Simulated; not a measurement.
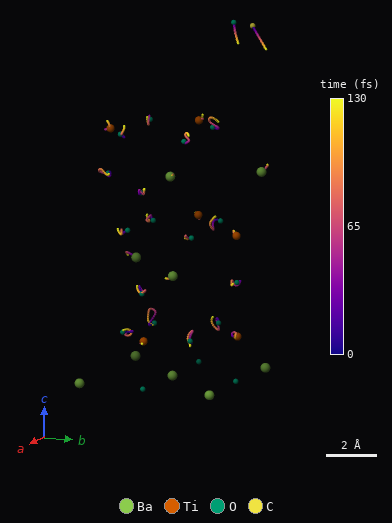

A Born-Oppenheimer molecular dynamics run of CO on BaTiO3(100) (32 atoms in the cell), 130 fs long. It starts from the last geometry of an earlier run, with fresh velocities. Dots mark each atom's position at evenly spaced times, coloured by time; spheres stand at the starting positions. Fixed atoms have no trace. Seen slightly off an axis in the simulation cell, with the vacuum cut short.

These are results of DFT PBE, scalar-relativistic, plane waves, PAW, not measurements. Set-up: plane-wave cutoff 420 eV; k-point mesh 2 × 2 × 1; Fermi-Dirac smearing 0.02 eV; low-accuracy preset; 4 atoms held fixed; Nosé-Hoover thermostat (NVT); set temperature 1000 K; time step 1 fs; thermostat time 50.0 fs.

**How do the atoms move?**

In the second half of the run the atoms are, in the root-mean-square, this far from where they began (common drift taken out): C 1.04 Å, O 0.37 Å, Ba 0.31 Å, Ti 0.20 Å. The run lasts only 130 fs, too short to tell vibration from diffusion. The mean temperature in the second half is 886 K (standard deviation 136 K). The potential energy in the second half lies on average 60.7 meV per atom above the first frame.

Limits of the set-up: the program's low-accuracy preset was used; the periodic images lie only 5.7 Å apart, so the values are limited by the cell's size.

The run took 28 min on 2 threads of Arm Neoverse V1, on a shared host, peak memory 1.8 GiB.

PAW datasets: the set soft_1.
